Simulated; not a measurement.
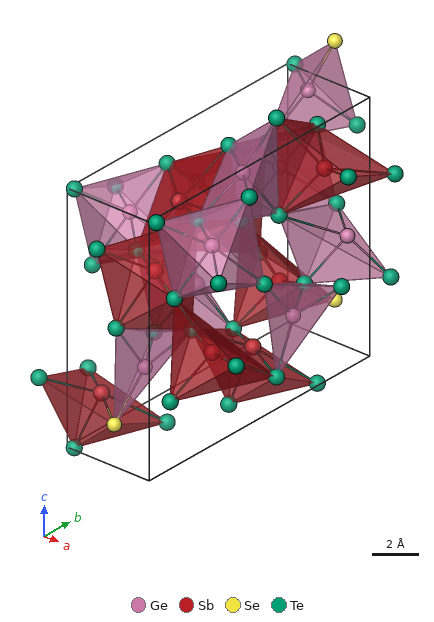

The input geometry (polyhedral view of the cell of the calculation, seen slightly off an axis; polyhedra are completed across the faces of the cell).

**Single-point calculation of Ge8Sb8Te19Se (part 1 of 2)**

System: Ge8Sb8Te19Se (defect cell, 36 atoms in the cell).
Method: DFT PBE, scalar-relativistic, plane waves, PAW, spin-polarised.

The structure derives from a Materials Project entry.

The input
```yaml
crystal:
  lattice:
    - [6.847295, 0.0, 6.847609]
    - [-6.830977, 6.132012, 6.847609]
    - [-6.830977, -6.132012, 6.847609]
  atoms:
    - { symbol: Ge, position: [0.4825468426, 0.7847709328, 0.7664013575] }
    - { symbol: Ge, position: [0.4449274964, 0.1873213433, 0.2768960295] }
    - { symbol: Ge, position: [0.9094335777, 0.6866393083, 0.2959963768] }
    - { symbol: Ge, position: [0.9974933516, 0.2856870974, 0.7700815801] }
    - { symbol: Ge, position: [0.2810375121, 0.9869739982, 0.9393295157] }
    - { symbol: Ge, position: [0.3053631428, 0.4757816364, 0.4415615045] }
    - { symbol: Ge, position: [0.8060873057, 0.9711233187, 0.4535174489] }
    - { symbol: Ge, position: [0.8001128051, 0.4984956979, 0.925213645] }
    - { symbol: Sb, position: [0.0942305823, 0.1208973, 0.1634651869] }
    - { symbol: Sb, position: [0.1109154078, 0.6638135263, 0.6656131092] }
    - { symbol: Sb, position: [0.6312535195, 0.163431876, 0.684935274] }
    - { symbol: Sb, position: [0.5926814944, 0.6220029898, 0.1645808132] }
    - { symbol: Sb, position: [0.3921731749, 0.3620962494, 0.826528483] }
    - { symbol: Sb, position: [0.3733771163, 0.8240453002, 0.2934177539] }
    - { symbol: Sb, position: [0.8915647533, 0.3260167147, 0.3252474938] }
    - { symbol: Sb, position: [0.8877033526, 0.8360574187, 0.7900791876] }
    - { symbol: Se, position: [0.3925419299, 0.0675710494, 0.1059064359] }
    - { symbol: Te, position: [0.4243203977, 0.6303781318, 0.6281014772] }
    - { symbol: Te, position: [0.9288594634, 0.1408264582, 0.627095554] }
    - { symbol: Te, position: [0.9102544978, 0.6107438702, 0.0956932721] }
    - { symbol: Te, position: [0.2070707738, 0.8254266378, 0.8038518208] }
    - { symbol: Te, position: [0.2235689679, 0.311291275, 0.3232578352] }
    - { symbol: Te, position: [0.6959319193, 0.8165785618, 0.3291850072] }
    - { symbol: Te, position: [0.7159367401, 0.3245779179, 0.8156066385] }
    - { symbol: Te, position: [0.0106647291, 1.028739747, 0.9851137559] }
    - { symbol: Te, position: [0.0430524196, 0.5056804242, 0.5218276293] }
    - { symbol: Te, position: [0.5483760846, 1.018009174, 0.5224617504] }
    - { symbol: Te, position: [0.5279169057, 0.5365428749, 0.9759466487] }
    - { symbol: Te, position: [0.2821748251, 0.6485764088, 0.1812353366] }
    - { symbol: Te, position: [0.2958745998, 0.2045976358, 0.7026635221] }
    - { symbol: Te, position: [0.7727292465, 0.6723544315, 0.6725716788] }
    - { symbol: Te, position: [0.8032932455, 0.16868044, 0.1987953999] }
    - { symbol: Te, position: [0.0772147615, 0.8436927834, 0.3538761336] }
    - { symbol: Te, position: [0.1082952793, 0.4133796959, 0.9109187413] }
    - { symbol: Te, position: [0.6424438545, 0.8954346169, 0.8990350147] }
    - { symbol: Te, position: [0.5834223768, 0.3482760757, 0.3611771561] }
magnetization:
  spin_polarized: true
basis:
  ecutwfc: 420
  fft_grid_basis: typed
kpoints:
  mp_grid: { grid: [1, 1, 1] }
hamiltonian:
  xc: pbe
  pseudopotentials: { kind: paw }
scf:
  occupations: { method: gaussian, width: 0.05 }
  n_extra_bands: 14
output:
  forces: true
  stress: false
  eigenvalues: true
  bader: false
  write_density: false
  volumetric_format: npy
  populations: true
  band_densities:
    - { e_range: [-1.03, -0.42] }
    - { e_range: [0.42, 1.03] }
    - { e_range: [0.4, 0.74] }
  dos:
    e_range: [-30, 8]
    de: 0.02
    method: { smearing: { sigma: 0.03, scheme: gaussian } }
    projected: { site_lists: { Ge: [Ge], Sb: [Sb], Se: [Se], Te: [Te] } }
checkpoint:
  read: start.run
  write: ck
  compress: false
  write_wavefunctions: false
  write_every: 100000
```

Run on 8 threads of Arm Neoverse V2, 24 GiB of memory available, shared host.

Run as:
```bash
dft run input.yaml --threads 8 --pin off --max-ram 16384MiB --backend cpu --events-out ev --progress --plain --runs-dir out
```

Log
```
Warning: checkpoint.read: spin seed differs: saved 783697d463de…, current 3be25e9ed831…; the loaded state replaces the seed-built initial guess (but the starting_ns of a DFT+U solve that opens without the state's occupation matrices), so the run may converge into the producing seed's basin, or, where the symmetry group that follows from this deck's starting moments and starting_ns does not hold the saved magnetisation, lose that magnetisation at its first build. Where atoms have moved since the state was saved, this difference can also decide whether moments are moved with them. A self-consistent run of this deck without the state starts from its starting moments and, under a DFT+U term, its starting_ns
scf.n_extra_bands = 14 over 276 filled bands (N_el = 552.0): the run solves 290 bands
Engine: dft, aarch64-unknown-linux-gnu
Pseudopotentials: kind: paw
Pseudopotential: Ge, paw, valence charge 14, recommended cutoff 420 eV (normal), Ge.paw
Pseudopotential: Sb, paw, valence charge 15, recommended cutoff 420 eV (normal), Sb.paw
Pseudopotential: Se, paw, valence charge 16, recommended cutoff 420 eV (normal), Se.paw
Pseudopotential: Te, paw, valence charge 16, recommended cutoff 420 eV (normal), Te.paw
Functional definition: PBE
  parameter kappa = 0.804
  parameter beta = 0.06672455060314922
  exchange = pbe_x(kappa = kappa, mu = beta*pi^2/3)
  correlation = pbe_c(beta = beta)
Crystal: 36 atoms, lattice volume = 1148.691 Å³
Basis set: ecut = 420 eV, 22449 PW (Γ), exchange–correlation on 144×160×160 points (8 copies of the dense FFT grid, shifted against one another)
Bands: 290, of which v1, the nominal top of the filled ones, is band 276 counted from 1 (275 counted from 0)
Symmetry: 1 space group operations
Space group: P1 (ITA 1), of the structure as read, at distance tolerance 1.0e-4 Å
k-points: 1
Non-local potential: Ge, projectors of the file, l = 0: 2, l = 1: 2, l = 2: 3, l = 3: 1
Non-local potential: Sb, projectors of the file, l = 0: 2, l = 1: 2, l = 2: 2, l = 3: 2
Non-local potential: Se, projectors of the file, l = 0: 2, l = 1: 2, l = 2: 3, l = 3: 1
Non-local potential: Te, projectors of the file, l = 0: 2, l = 1: 2, l = 2: 2, l = 3: 2
PAW form: soft (Blöchl's): semilocal exchange-correlation on the pseudo side does not see the compensation charge
PAW one-centre angular grid: Ge, 590 points (default); XC on 64 Gauss nodes
PAW one-centre angular grid: Sb, 590 points (default); XC on 64 Gauss nodes
PAW one-centre angular grid: Se, 590 points (default); XC on 64 Gauss nodes
PAW one-centre angular grid: Te, 590 points (default); XC on 64 Gauss nodes
Initial density: read from a saved state, or passed on in memory by an earlier SCF of this step, an earlier step, the calling program or the single point that the run made first
Stability of the state it starts from, as read at its close in the collinear treatment: not read negative (Ritz values of 1 − χ₀K, real part plus size of imaginary part, from 0.89 to 0.94, by its mixing steps under no symmetry); its run was given moments
Initial wavefunctions: pseudopotential atomic-orbital guess
Functional: x = pbe(κ = 0.804, μ = 0.2195149727645171), c = pbe(β = 0.06672455060314922)
iter 1 solved again at ethr=1.34e-7 eV; its pass at ethr=3.10e-3 eV (dr2=7.38e-4 eV) is discarded
SCF iter   1: F=—  HF=-224326.501793 eV  |F-HF|=—  |Δ(HF+E_count)|=         —  Δρ=3.94e-7 (↑3.94e-7 ↓3.90e-7)  dr2=1.42e-8  dr2_m=5.42e-11  M=0.000 μB ∫|m|=0.000 μB  β_m=0.30  ethr=1.34e-7  ⟨swp⟩=4.0  Hψ=4014  notcnv=0
eigensolver tolerance schedule: the retry pair's looser diagonalisation over-reported the residual by 52175.17 of it (diagonalisation noise at an unbounded share of the residual, at the tolerance the schedule requests for it); recorded, not acted on — ethr = c·dr2/N_el stays at c = 1.0e-1
preconditioner: auto → Resta (q_TF=auto, 2.415 Å⁻¹)  ε∞=6.5  [insulator: Δε(μ)=0.864 eV  Ē_g=6.491 eV  σ=0.050 eV  W_gap=1.00  n_scr=268 (ndim 8)  ℏωp=15.2 eV  f_vac=0.066  D(μ)=0.00/eV (n_scr^D=0)  ε∞_Penn≈6.5]
spin=Collinear: Resta preconditioning applied to the charge; magnetization (m = ρ↑ − ρ↓) channel mixes plain (no charge-response kernel on spin).
SCF iter   2: F=—  HF=-224326.502206 eV  |F-HF|=—  |Δ(HF+E_count)|=   4.13e-4  Δρ=2.11e-7 (↑2.08e-7 ↓2.11e-7)  dr2=4.66e-9  dr2_m=3.55e-11  M=0.000 μB ∫|m|=0.000 μB  β_m=0.33  ethr=2.56e-12  ⟨swp⟩=8.0  Hψ=3110  notcnv=0
SCF iter   3: F=-224326.502206 eV  HF=-224326.502206 eV  |F-HF|=5.01e-9  |Δ(HF+E_count)|=   1.86e-9  Δρ=1.59e-7 (↑1.59e-7 ↓1.59e-7)  dr2=2.63e-9  dr2_m=2.22e-11  M=0.000 μB ∫|m|=0.000 μB  ethr=1.00e-12  ⟨swp⟩=1.0  Hψ=1221  notcnv=0
SCF 1 converged in 3 iterations: F = -224326.502206 eV  dr2 = 2.63e-9
  greatest PAW one-centre occupation: 1.000 electrons in one spin orbital (limit 2), on the Se atom at site 16 (counted from 0), in its partial waves of l = 2
NSCF: frozen V_eff on 1 k-points
SCF converged after 3 iterations
Magnetization: 0.0000 μB (276.0000 up, 276.0000 down)
Absolute magnetization: 0.0000 μB (∫|ρ↑−ρ↓|, with the PAW one-centre terms)
Spin contamination: 0.0000 ħ² per cell (⟨S²⟩ above its minimum at these occupations)
Per-site moments (μB) at R_I (Å): [(-7.874798663573816e-8, 1.1433349895586984), (2.0662245347738992e-8, 1.1317008605048937), (-1.3083896530764017e-7, 1.0997538950903083), (-1.7622210102868228e-7, 1.1601854964999387), (-6.635721264336237e-7, 1.1042258064913566), (-2.92542097108602e-7, 1.1428887015963993), (-1.168043867594208e-7, 1.129271566599568), (-5.5052328529296e-8, 1.1290231266812933), (-1.1516242485580814e-6, 1.150951580794591), (-5.136959516261268e-7, 1.2355791821573914), (-1.44912015700701e-7, 1.215285871140222), (-1.5680202947513694e-7, 1.1539729618100691), (-1.821175151561818e-6, 1.1901555688750003), (-1.0907708454459688e-6, 1.1156069225565906), (-1.3006579533210554e-7, 1.1888769939974517), (-7.413446149387458e-8, 1.1937240899813373), (-1.1584235457110429e-7, 1.1042258064913566), (1.1346268820979388e-6, 1.191698681237646), (-6.048909876027065e-8, 1.1810597314536504), (3.6057694853140074e-9, 1.1460266773225596), (1.4484788245158383e-7, 1.1433349895586984), (3.117807726226692e-7, 1.1317008605048937), (2.247584301241379e-7, 1.0997538950903083), (2.697681197823254e-7, 1.1737594039552777), (1.124112462508187e-6, 1.1347343534020637), (4.2271009695471956e-7, 1.1428887015963993), (8.113234731733822e-8, 1.129271566599568), (1.0723728926964845e-7, 1.1435757319495627), (1.4174322843351036e-6, 1.153635367953159), (1.173156181295424e-6, 1.1531332763436464), (1.555429527452947e-8, 1.1290231266812933), (6.344898516052027e-7, 1.1665894480961883), (6.791978759243168e-7, 1.1175456303087128), (4.892560150188118e-7, 1.1601854964999387), (1.739754843777296e-7, 1.1639820470755755), (1.3260265715536094e-7, 1.1412092328066605)]
Free energy (F): -224326.502206 eV
Harris-Foulkes:  -224326.502206 eV  (|F-HF|=5.01e-9)
Internal energy: -224326.502206 eV  (E = F + TS)
E sigma→0 (E₀):  -224326.502206 eV
Fermi energy:    8.269250 eV
--- Per-component energies (eV) ---
  E_band       = -8302.523112
  E_kinetic    = 6070.001461
  E_local      = -63449.826773  (includes V_loc(G=0)·N_el)
  E_nonlocal   = -286.497504
  E_hartree    = 33042.626510
  E_xc         = -4173.323147
  E_vxc        = -3354.413314  (∫ρ·V_xc dr)
  E_paw        = -143206.774134  (= ΣΔE_a)
  E_vpaw       = -13367.037514  (= ΣTr[D̂ρ^β])
  E_aug_tail   = -0.001694  (compensation charges beyond the density's cutoff)
  E_ewald      = -52322.706926
  E_smearing   = -0.000000  (= −TS)
  E_closure    = -0.000000  (closes the sum)
  Σ components = -224326.502206   (vs F -224326.502206, Δ=0.00e0)
```

Time and hardware: the run behind this (36 atoms in its input, 3 SCF iterations) took 18 s (wall time) on 8 threads of Arm Neoverse V2. The machine was shared with other jobs. The program was a development build.
